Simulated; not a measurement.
## Geometry relaxation of Al6N7 (part 4 of 4)

Al6N7 (slab, 13 atoms in the cell); DFT r2SCAN, scalar-relativistic, plane waves, PAW, spin-polarised; cutoff 500 eV, 9×6×1 k-mesh, Gaussian smearing of 0.05 eV, collinear spins. The structure derives from an entry of the Crystallography Open Database. The input holds or restrains some coordinates. It belongs to a series of runs on one base structure; here: N put at a top N site.

Geometry of the input (Å; fractional positions):
```
3.1067  0.0000  0.0000
0.0000  4.9784  0.0000
0.0000  0.0000  25.2777
Al 0.0000  0.9983  0.3363
N  0.0000  0.6167  0.3363
Al 0.5000  0.4983  0.3717
N  0.5000  0.1167  0.3717
Al 0.5000  0.9983  0.4427
N  0.5000  0.6167  0.4427
Al 0.0000  0.4964  0.4761
N  0.0000  0.1167  0.4769
Al 0.0000  1.0038  0.5515
N  0.0000  0.6223  0.5490
Al 0.5000  0.4731  0.5739
N  0.5000  0.1217  0.5815
N  0.5000  0.1217  0.6377
```

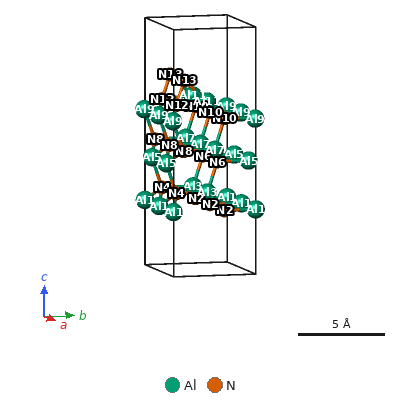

Fig. 1: The geometry at step 4 of the log (ball-and-stick view of the 2 × 1 repeat of the cell, with the vacuum cut short, seen slightly off an axis; atoms are numbered from 1 in the order of the input).

Output, continued
```
SCF iter   1: F=—  HF=-5947.908389 eV  |F-HF|=—  |Δ(HF+E_count)|=         —  Δρ=1.44e-6 (↑1.41e-6 ↓1.44e-6)  dr2=2.28e-8  dr2_τ=2.55e-10  dr2_m=9.70e-11  M=1.000 μB ∫|m|=1.112 μB  β_m=1.20  ethr=4.29e-11  p=-0.268 e·Å  D=-1.24e-1 V/Å  ΔV_dip=3.14 eV  dr2_dipole=2.08e-10  V_vac-E_F(+/−)=6.48/3.34 eV  ⟨swp⟩=1.0  Hψ=4725  notcnv=0
efield: sawtooth ramp at fractional position 0.9670 (kept from the solve that this one continues, or follows in the run), width 0.0400; the density the first Hamiltonian is built on has a dipole p = -0.268 e·Å; the dipole correction subtracts the counter field D = -1.24e-1 V/Å, which shifts the + side's vacuum level by +3.14 eV against the − side's; the planar-averaged density in the ramp window peaks in size at 1.1e-7 e/Å³
preconditioner: auto → Resta (q_TF=auto, 1.955 Å⁻¹)  ε∞=2.1  [insulator: Δε(μ)=0.245 eV  Ē_g=12.995 eV  σ=0.050 eV  W_gap=1.00  n_scr=40 (ndim 8)  ℏωp=13.7 eV  f_vac=0.589  D(μ)=0.00/eV (n_scr^D=0)  ε∞_Penn≈2.1  vacuum switching on, ρ_ref=1.2e-2 e/Å³]
spin=Collinear: Resta preconditioning applied to the charge; magnetization (m = ρ↑ − ρ↓) channel mixes plain (no charge-response kernel on spin).
SCF iter   2: F=-5947.908389 eV  HF=-5947.908389 eV  |F-HF|=1.43e-8  |Δ(HF+E_count)|=   1.30e-8  Δρ=1.00e-6 (↑1.00e-6 ↓1.00e-6)  dr2=1.11e-8  dr2_τ=1.05e-10  dr2_m=3.69e-12  M=1.000 μB ∫|m|=1.112 μB  ethr=4.29e-11  p=-0.268 e·Å  D=-1.24e-1 V/Å  ΔV_dip=3.14 eV  dr2_dipole=7.62e-11  V_vac-E_F(+/−)=6.48/3.34 eV  ⟨swp⟩=9.6  Hψ=10329  notcnv=0
SCF 8 converged in 2 iterations: F = -5947.908389 eV  dr2 = 1.11e-8
WARN: The output density's exchange-correlation potential varies sharply where the density is thin. Do not read a vacuum level from v_tot or v_xc, or from such a field of the output density. On a cell that repeats whose density bears no net charge and no dipole along the vacuum's axis use v_es (v_loc + v_h of the components); under efield.dipole_correction with no amplitude use v_es + v_field, which holds any external_charges[].barrier, or the levels of the report's work_function block, which leave it out; under a non-zero efield.amplitude the vacuum is tilted and has no level; on a cell that repeats and bears such a dipole with no correction it is tilted too, and efield.dipole_correction with no amplitude gives each side of its ramp a level where efield: is served; in a cell that repeats whose density bears a net charge (total_charge, or a fill off its count) it is curved and has none; of a slab under crystal.periodic whose density bears no net charge use v_es, which has a level on each side, short of where the two are joined; of another it falls or rises all the way out and has none; of a slab beside external_charges read slab_vacuum_level instead, which it has where they leave it neutral. The grid or the basis barely resolves most such structure, and the values can differ between equally converged runs; as a rule a tighter scf.convergence.dr2_threshold does not remove it. Where the density itself ripples (under the LDA too) a higher basis.ecutwfc lessens it. The files hold the spikes' plane waves up to the density's cutoff. Files: v_tot_of_output_density and the like, and their columns of v_z.tsv (output.write_potential); v_xc_of_output_density and the like, and their columns of v_comp_z.tsv (output.write_potential_components). Measured: with its Gaussian average of σ = 0.25 Å subtracted twice, the exchange-correlation potential is over 0.1 eV at 5623 of the grid points where the equally averaged density (valence and model cores) is under 1e-3 e/Å³, and 2.13 eV at the most among them, at an averaged density of 9.4e-4 e/Å³. The input density's (outcome.potential() and, of a run that writes arrays, v_tot and v_xc) is over 0.1 eV, so measured, at 2253 points of its own thin density, 2.01 eV at the most. See output.write_potential in the manual, Limitations
SCF converged after 2 iterations
Stability not checked: this state was not tested for a lower state beside it, because the mixer in use, unlike msr1, does not test its closes by its own steps (another_mixer; see scf.mixing.algorithm and scf.lower_state_search)
Magnetization: 1.0000 μB (27.0000 up, 26.0000 down)
Absolute magnetization: 1.1150 μB (∫|ρ↑−ρ↓|, with the PAW one-centre terms)
Spin contamination: 0.0075 ħ² per cell (⟨S²⟩ above its minimum at these occupations)
Per-site moments (μB) at R_I (Å): [(5.879185229113104e-5, 0.7787933446865551), (0.00019381756913012193, 0.7787933446865549), (4.728994509489944e-7, 0.7787933444190681), (0.00022954765442847908, 0.7787933444190683), (0.00013881045078174514, 0.7750114064439599), (-5.510922507626424e-5, 0.775589317468297), (9.301050451779754e-5, 0.775589317468297), (0.004200969153792629, 0.7750114064439599), (0.015997026765002687, 0.7610499112197202), (0.0033703411832094105, 0.7666263635942511), (-0.003917035240636341, 0.7651842087660218), (0.05280081373516847, 0.6143715699337708), (0.48256013315679835, 0.6143715699337708)]
Free energy (F): -5947.908389 eV
Harris-Foulkes:  -5947.908389 eV  (|F-HF|=1.43e-8)
Internal energy: -5947.908387 eV  (E = F + TS)
E sigma→0 (E₀):  -5947.908388 eV
Entropy (-TS):   -0.000002 eV (-0.000 meV/atom)
Fermi energy:    -0.133319 eV
Dipole field:    D = -0.124156 V/Å  (p = -0.268242 e·Å, saw-weighted, corrected)
Work function:   Φ+ = 6.4811 eV   Φ− = 3.3428 eV
Levels:          The Fermi level and band energies are counted from a zero that moves with the ramp; work functions are not
--- Per-component energies (eV) ---
  E_band       = -416.562013
  E_kinetic    = 1082.262933
  E_local      = -31521.067216  (includes V_loc(G=0)·N_el)
  E_nonlocal   = 372.858064
  E_hartree    = 15279.426958
  E_xc         = -646.810864
  E_vxc        = -792.495695  (∫ρ·V_xc dr)
  E_paw        = -3742.366958  (= ΣΔE_a)
  E_vpaw       = -159.215909  (= ΣTr[D̂ρ^β])
  E_aug_tail   = 0.000127  (compensation charges beyond the density's cutoff)
  E_vtau       = 44.045707  (kinetic-family band-sum trace: ∫τ·v_τ [+ j·A + Jᵃ·Aᵃ] dr)
  E_efield     = 0.016652  (sawtooth field / dipole correction)
  E_vefield    = -1.800049  (∫n·V_field dr)
  E_ewald      = 13228.339518
  E_core_change = -0.567600  (= ΣΔE_core)
  E_smearing   = -0.000002  (= −TS)
  E_closure    = 0.000000  (closes the sum)
  Σ components = -5947.908389   (vs F -5947.908389, Δ=0.00e0)
--- Forces (eV/Å), atoms counted from 1 ---
  atom   1  Al     0.00000000    -2.02551343     2.09208859
  atom   2  N      0.00000000     0.94783483     0.49799550
  atom   3  Al     0.00000000     1.12190403    -1.79426325
  atom   4  N      0.00000000     0.32801164    -1.35764023
  atom   5  Al     0.00000000    -0.40038359     0.02664727
  atom   6  N      0.00000000     0.03682216     0.54343447
  atom   7  Al     0.00000000    -0.00586687    -0.01000027
  atom   8  N      0.00000000    -0.00304893     0.00202970
  atom   9  Al     0.00000000     0.01704708     0.00177279
  atom  10  N      0.00000000    -0.01370707    -0.00108413
  atom  11  Al     0.00000000    -0.00002216     0.00150279
  atom  12  N      0.00000000    -0.00284407     0.00105691
  atom  13  N      0.00000000    -0.00037210    -0.00366525
  max |Σ_I F_I| component: 1.38e-4 eV/Å
--- Band table (eV; the first three rows and the last of 40) ---
  k-point 0 ↑: bands = ["-20.1430", "-18.2648", "-17.4383", "-16.7707", "-16.2427", "-14.9741", "-13.0995", "-8.4075", "-7.6912", "-7.4317", "-6.5077", "-6.4525", "-5.8543", "-5.4281", "-5.1153", "-4.5248", "-4.3125", "-4.0686", "-4.0027", "-3.6669", "-3.3059", "-3.1097", "-2.8768", "-2.1215", "-1.9346", "-0.8373", "-0.6067", "-0.0116", "2.5057", "3.2711", "3.5493", "4.1538", "4.4053", "4.6581", "5.4624", "5.6535", "5.8988", "6.3268", "6.4686", "6.6487", "7.0162"]
  k-point 1 ↑: bands = ["-20.1210", "-18.1779", "-17.4145", "-16.7996", "-16.3837", "-15.0516", "-13.1286", "-8.1110", "-7.7763", "-7.3586", "-6.7699", "-5.9966", "-5.8365", "-5.3920", "-5.0762", "-4.4711", "-4.4157", "-4.0696", "-4.0097", "-3.6832", "-3.3538", "-3.1929", "-3.0739", "-2.2350", "-1.9791", "-0.9197", "-0.6125", "0.1488", "2.5665", "3.4268", "3.5778", "3.9605", "4.3429", "4.7177", "5.3818", "5.6845", "5.9927", "6.4606", "6.6626", "6.9193", "7.2801"]
  k-point 2 ↑: bands = ["-20.0758", "-17.9365", "-17.4050", "-16.8700", "-16.6729", "-15.2072", "-13.1831", "-7.9302", "-7.4232", "-7.1531", "-6.8909", "-6.0809", "-5.3122", "-5.1463", "-4.8595", "-4.6993", "-4.3840", "-4.3335", "-4.0636", "-3.7128", "-3.6806", "-3.3887", "-3.2605", "-2.2902", "-2.0701", "-1.1059", "-0.6236", "0.2380", "2.8257", "3.4932", "3.8832", "4.0265", "4.3905", "4.9623", "5.3887", "5.6675", "5.9323", "6.1786", "6.5771", "7.0744", "7.1382"]
  k-point 19 ↓: bands = ["-19.0040", "-16.7261", "-16.6020", "-16.3769", "-16.2271", "-14.6345", "-11.7412", "-8.1813", "-8.0520", "-7.9159", "-7.8573", "-7.7454", "-6.9932", "-5.6248", "-5.2418", "-4.8752", "-4.7098", "-4.6171", "-4.1620", "-4.1038", "-3.8578", "-3.7838", "-3.5402", "-3.2276", "-1.8709", "-0.2568", "0.7061", "1.4788", "3.3978", "3.5044", "4.0465", "4.1877", "4.6285", "5.1684", "5.5968", "6.7466", "7.1457", "7.4997", "7.5370", "7.7647", "7.8573"]
--- Relaxed structure (7 steps of the walk, 7 accepted, 0 SCFs on fresh bases) ---
  F+E_penalty+E_count = -5947.90838912 eV   max|allowed force component| = 1.703e-2 eV/Å
  atoms:
    - { symbol: Al, position: [0.0, 0.9983070975999998, 0.3362645148999999] }
    - { symbol: N, position: [0.0, 0.6166929023999999, 0.3362645148999999] }
    - { symbol: Al, position: [0.5, 0.49830709759999997, 0.37174307319999994] }
    - { symbol: N, position: [0.5, 0.11669290239999998, 0.37174307319999994] }
    - { symbol: Al, position: [0.5, 0.9983070975999998, 0.44270018969999997] }
    - { symbol: N, position: [0.5, 0.6166929023999999, 0.44270018969999997] }
    - { symbol: Al, position: [0.0, 0.5004901639808683, 0.4778112389540569] }
    - { symbol: N, position: [0.0, 0.11863666398204994, 0.4771484262289955] }
    - { symbol: Al, position: [0.0, 1.0040740724266843, 0.5486629108163598] }
    - { symbol: N, position: [0.0, 0.6293068195821621, 0.5490123587265747] }
    - { symbol: Al, position: [0.5, 0.5108793077542142, 0.5819577825556549] }
    - { symbol: N, position: [0.5, 0.13008533523476906, 0.5792429891171927] }
    - { symbol: N, position: [0.5, 0.2459695245856354, 0.6335640021285065] }
--- Löwdin populations: 13 sites ---
  site symbol       q [e]    m [muB]
     0     Al      1.8372     0.0002
     1      N      6.0274     0.0003
     2     Al      1.8855    -0.0000
     3      N      6.0802     0.0003
     4     Al      1.8399     0.0007
     5      N      6.0933    -0.0001
     6     Al      1.8466    -0.0008
     7      N      6.0858     0.0052
     8     Al      1.8014     0.0254
     9      N      6.1020     0.0051
    10     Al      1.7872    -0.0276
    11      N      5.7416     0.0723
    12      N      5.3504     0.9105
  spilling = 0.009841 (of n_electrons = 53.000000)
```

File populations.tsv
```
# site	symbol	l	j	q_up	q_dn
# orbitals = lowdin
# n_electrons = 53.000000
# spilling = 0.009841
0	Al	0_3S	-	0.312598	0.312487
0	Al	1_3P	-	0.606099	0.605982
1	N	0_2S	-	0.733914	0.733899
1	N	1_2P	-	2.279913	2.279675
2	Al	0_3S	-	0.271118	0.271142
2	Al	1_3P	-	0.671593	0.671604
3	N	0_2S	-	0.712007	0.711917
3	N	1_2P	-	2.328241	2.328077
4	Al	0_3S	-	0.265624	0.265475
4	Al	1_3P	-	0.654649	0.654110
5	N	0_2S	-	0.705169	0.705281
5	N	1_2P	-	2.341425	2.341425
6	Al	0_3S	-	0.266140	0.266579
6	Al	1_3P	-	0.656748	0.657107
7	N	0_2S	-	0.703222	0.701883
7	N	1_2P	-	2.342269	2.338399
8	Al	0_3S	-	0.269818	0.253372
8	Al	1_3P	-	0.643595	0.634609
9	N	0_2S	-	0.701328	0.700803
9	N	1_2P	-	2.352199	2.347647
10	Al	0_3S	-	0.255181	0.265562
10	Al	1_3P	-	0.624625	0.641818
11	N	0_2S	-	0.688960	0.686693
11	N	1_2P	-	2.218027	2.147970
12	N	0_2S	-	0.843746	0.815005
12	N	1_2P	-	2.286723	1.404959
```

Trajectory as extended XYZ (Å, eV, eV/Å), 7 frames, from step=1 to step=7
```
13
Lattice="3.1067 0.0000 0.0000 0.0000 4.9784 0.0000 0.0000 0.0000 25.2777" Properties=species:S:1:pos:R:3:forces:R:3 step=1 energy=-5946.33143
Al    0.0000    4.9700    8.5000    0.0000  -1.9587   1.5924
N     0.0000    3.0701    8.5000    0.0000   0.8403   0.8538
Al    1.5533    2.4808    9.3968    0.0000   1.0653  -2.3696
N     1.5533    0.5809    9.3968    0.0000   0.3274  -0.7389
Al    1.5533    4.9700   11.1905    0.0000  -0.5200  -0.4041
N     1.5533    3.0701   11.1905    0.0000  -0.0038   0.8449
Al    0.0000    2.4710   12.0342    0.0000   0.3366  -0.2839
N     0.0000    0.5807   12.0551    0.0000   0.1077   1.2189
Al    0.0000    4.9971   13.9418    0.0000  -1.5744  -1.6270
N     0.0000    3.0981   13.8787    0.0000  -0.1790  -0.0975
Al    1.5533    2.3552   14.5066    0.0000   1.7817   2.4227
N     1.5533    0.6059   14.6995    0.0000  -1.7893  -2.1307
N     1.5533    0.6059   16.1195    0.0000   1.5657   0.7185
13
Lattice="3.1067 0.0000 0.0000 0.0000 4.9784 0.0000 0.0000 0.0000 25.2777" Properties=species:S:1:pos:R:3:forces:R:3 step=2 energy=-5947.16280
Al    0.0000    4.9700    8.5000    0.0000  -1.9827   1.8964
N     0.0000    3.0701    8.5000    0.0000   0.8941   0.6570
Al    1.5533    2.4808    9.3968    0.0000   1.0845  -2.0992
N     1.5533    0.5809    9.3968    0.0000   0.3337  -1.1268
Al    1.5533    4.9700   11.1905    0.0000  -0.3650  -0.1226
N     1.5533    3.0701   11.1905    0.0000   0.0886   0.6151
Al    0.0000    2.4815   12.0431    0.0000  -0.0703   0.4591
N     0.0000    0.5899   12.0588    0.0000  -0.2791   0.3081
Al    0.0000    4.9349   13.8787    0.0000  -0.4879  -0.6740
N     0.0000    3.0529   13.9129    0.0000   0.3091  -0.4180
Al    1.5533    2.3942   14.6488    0.0000  -0.1928   2.1026
N     1.5533    0.5928   14.6183    0.0000  -1.2893  -1.4307
N     1.5533    0.7080   16.0591    0.0000   1.9568  -0.1654
13
Lattice="3.1067 0.0000 0.0000 0.0000 4.9784 0.0000 0.0000 0.0000 25.2777" Properties=species:S:1:pos:R:3:forces:R:3 step=3 energy=-5947.75682
Al    0.0000    4.9700    8.5000    0.0000  -2.0125   2.1095
N     0.0000    3.0701    8.5000    0.0000   0.9447   0.5154
Al    1.5533    2.4808    9.3968    0.0000   1.1045  -1.8470
N     1.5533    0.5809    9.3968    0.0000   0.3372  -1.4033
Al    1.5533    4.9700   11.1905    0.0000  -0.3886  -0.0920
N     1.5533    3.0701   11.1905    0.0000  -0.0146   0.6774
Al    0.0000    2.4795   12.0727    0.0000  -0.3351   0.5486
N     0.0000    0.5816   12.0563    0.0000  -0.3683  -0.2650
Al    0.0000    4.8747   13.8241    0.0000   0.0553   0.0186
N     0.0000    3.0057   13.9376    0.0000   0.5111   0.0845
Al    1.5533    2.3905   14.8047    0.0000   0.0098  -0.3793
N     1.5533    0.5673   14.5271    0.0000  -0.4486   0.3321
N     1.5533    0.8873   15.9818    0.0000   0.6054  -0.3023
13
Lattice="3.1067 0.0000 0.0000 0.0000 4.9784 0.0000 0.0000 0.0000 25.2777" Properties=species:S:1:pos:R:3:forces:R:3 step=4 energy=-5947.87163
Al    0.0000    4.9700    8.5000    0.0000  -2.0201   2.0989
N     0.0000    3.0701    8.5000    0.0000   0.9470   0.5047
Al    1.5533    2.4808    9.3968    0.0000   1.1169  -1.8175
N     1.5533    0.5809    9.3968    0.0000   0.3318  -1.3762
Al    1.5533    4.9700   11.1905    0.0000  -0.4342  -0.0942
N     1.5533    3.0701   11.1905    0.0000  -0.0110   0.6257
Al    0.0000    2.4827   12.0770    0.0000  -0.0621   0.3203
N     0.0000    0.5851   12.0558    0.0000  -0.1721  -0.1484
Al    0.0000    4.9367   13.8367    0.0000   0.0594   0.4005
N     0.0000    3.0709   13.9157    0.0000   0.2070  -0.2861
Al    1.5533    2.4550   14.7432    0.0000   0.2262  -0.0209
N     1.5533    0.6070   14.5923    0.0000  -0.3337   0.1381
N     1.5533    1.0838   16.0191    0.0000   0.1421  -0.3481
13
Lattice="3.1067 0.0000 0.0000 0.0000 4.9784 0.0000 0.0000 0.0000 25.2777" Properties=species:S:1:pos:R:3:forces:R:3 step=5 energy=-5947.90169
Al    0.0000    4.9700    8.5000    0.0000  -2.0250   2.0938
N     0.0000    3.0701    8.5000    0.0000   0.9484   0.4970
Al    1.5533    2.4808    9.3968    0.0000   1.1196  -1.7929
N     1.5533    0.5809    9.3968    0.0000   0.3255  -1.3629
Al    1.5533    4.9700   11.1905    0.0000  -0.4457  -0.0335
N     1.5533    3.0701   11.1905    0.0000   0.0087   0.5633
Al    0.0000    2.4892   12.0785    0.0000   0.0679  -0.1737
N     0.0000    0.5881   12.0552    0.0000   0.1232   0.1170
Al    0.0000    5.0149   13.8694    0.0000  -0.0834  -0.2866
N     0.0000    3.1530   13.8656    0.0000  -0.1076   0.2886
Al    1.5533    2.5569   14.7037    0.0000   0.2062  -0.1497
N     1.5533    0.6770   14.6176    0.0000  -0.0958   0.1963
N     1.5533    1.2367   16.0010    0.0000  -0.0428   0.0412
13
Lattice="3.1067 0.0000 0.0000 0.0000 4.9784 0.0000 0.0000 0.0000 25.2777" Properties=species:S:1:pos:R:3:forces:R:3 step=6 energy=-5947.90773
Al    0.0000    4.9700    8.5000    0.0000  -2.0254   2.0914
N     0.0000    3.0701    8.5000    0.0000   0.9473   0.4985
Al    1.5533    2.4808    9.3968    0.0000   1.1239  -1.8020
N     1.5533    0.5809    9.3968    0.0000   0.3287  -1.3578
Al    1.5533    4.9700   11.1905    0.0000  -0.4116   0.0173
N     1.5533    3.0701   11.1905    0.0000   0.0262   0.5220
Al    0.0000    2.4892   12.0750    0.0000   0.0106   0.0411
N     0.0000    0.5896   12.0611    0.0000  -0.0216  -0.0395
Al    0.0000    4.9907   13.8652    0.0000   0.0556   0.0825
N     0.0000    3.1277   13.8773    0.0000  -0.0525  -0.0744
Al    1.5533    2.5322   14.7034    0.0000   0.0170   0.0671
N     1.5533    0.6385   14.6400    0.0000   0.0232   0.0013
N     1.5533    1.2194   16.0144    0.0000  -0.0159  -0.0486
13
Lattice="3.1067 0.0000 0.0000 0.0000 4.9784 0.0000 0.0000 0.0000 25.2777" Properties=species:S:1:pos:R:3:forces:R:3 step=7 energy=-5947.90839
Al    0.0000    4.9700    8.5000    0.0000  -2.0255   2.0921
N     0.0000    3.0701    8.5000    0.0000   0.9478   0.4980
Al    1.5533    2.4808    9.3968    0.0000   1.1219  -1.7943
N     1.5533    0.5809    9.3968    0.0000   0.3280  -1.3576
Al    1.5533    4.9700   11.1905    0.0000  -0.4004   0.0267
N     1.5533    3.0701   11.1905    0.0000   0.0368   0.5434
Al    0.0000    2.4916   12.0780    0.0000  -0.0059  -0.0100
N     0.0000    0.5906   12.0612    0.0000  -0.0030   0.0020
Al    0.0000    4.9987   13.8689    0.0000   0.0170   0.0018
N     0.0000    3.1329   13.8778    0.0000  -0.0137  -0.0011
Al    1.5533    2.5434   14.7106    0.0000  -0.0001   0.0015
N     1.5533    0.6476   14.6419    0.0000  -0.0028   0.0011
N     1.5533    1.2245   16.0151    0.0000  -0.0004  -0.0037
```

Summary

- outcome: converged under the restraints of the input
- electrons treated: 53
- free energy: −5947.9084 eV
- vacuum level above the Fermi level, top face: 6.48 eV
- vacuum level above the Fermi level, bottom face: 3.34 eV
- Fermi energy: −0.133 eV
- gap on the k-point mesh: 0.25 eV
- net moment of the cell: 1.00 μB
- integrated absolute moment: 1.11 μB
- final volume: 390.95 Å³
- vacuum level above the Fermi level (upper face): 6.48 eV
- largest force (length of the vector) at the end, held atoms and coordinates included: 2.912 eV/Å
- hardware: 2 threads of AMD EPYC (Zen 5), 32 GiB of memory available, shared host
- wall time: 5.6 min (CPU time 11 min)
- peak memory: 1.9 GiB

Notes

The electronic state found may not be the lowest one. Warnings of the run: the exchange-correlation potential is rough where the density is thin.
